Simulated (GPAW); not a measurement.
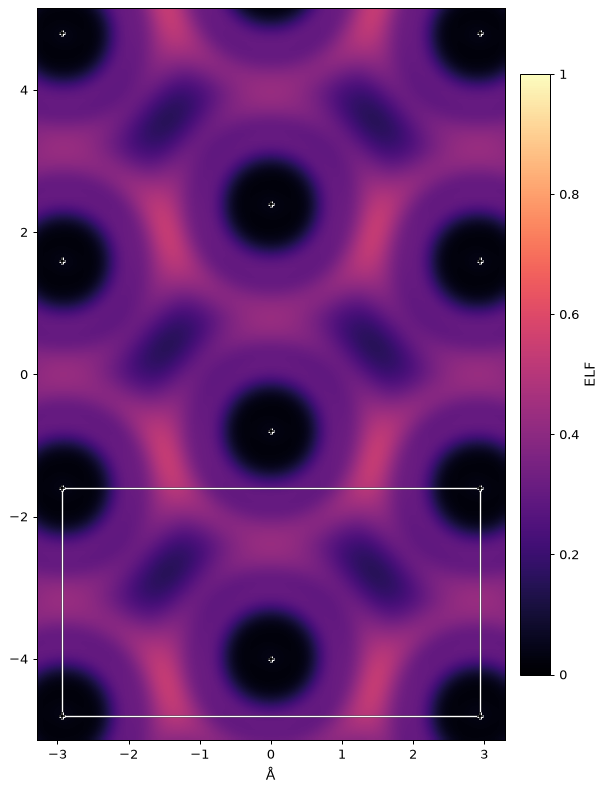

The electron localisation function on a plane through atoms (crosses mark nuclei in the plane).

Level of theory: Kohn-Sham DFT of a periodic cell, PBE, GPAW PAW data sets (gpaw-data 1.2.1) (GPAW).

Candidates:
A. ZnO, a = 3.25 Å, b = 3.25 Å, c = 5.21 Å, α = 90.00°, β = 90.00°, γ = 120.00°. Space group P6₃mc; computed pressure about 4 GPa in this cell.
B. Fe, a = 2.89 Å, b = 2.89 Å, c = 2.89 Å, α = 90.00°, β = 90.00°, γ = 90.00°. Space group Im-3m; computed pressure about −8 GPa in this cell; spin-polarised.
C. Sn, a = 5.88 Å, b = 5.88 Å, c = 3.20 Å, α = 90.00°, β = 90.00°, γ = 90.00°. Space group I4₁/amd; a cell that goes back to a database of computed crystals (as listed there, or changed since), not necessarily the ambient phase.

> Which system is this?

Candidate C: Sn on the (100) plane of the conventional cell, which holds Sn. Sn–Sn (3.05 Å): the ELF reaches about 0.55 near the midpoint. Sn–Sn (3.20 Å): the ELF is about 0.45 at the midpoint.

Time and hardware: 3 timed runs behind this took 16 to 51 s of wall time each, on one thread of Arm Neoverse V1 or Arm Neoverse V2. The hosts were shared, so the times are rough.
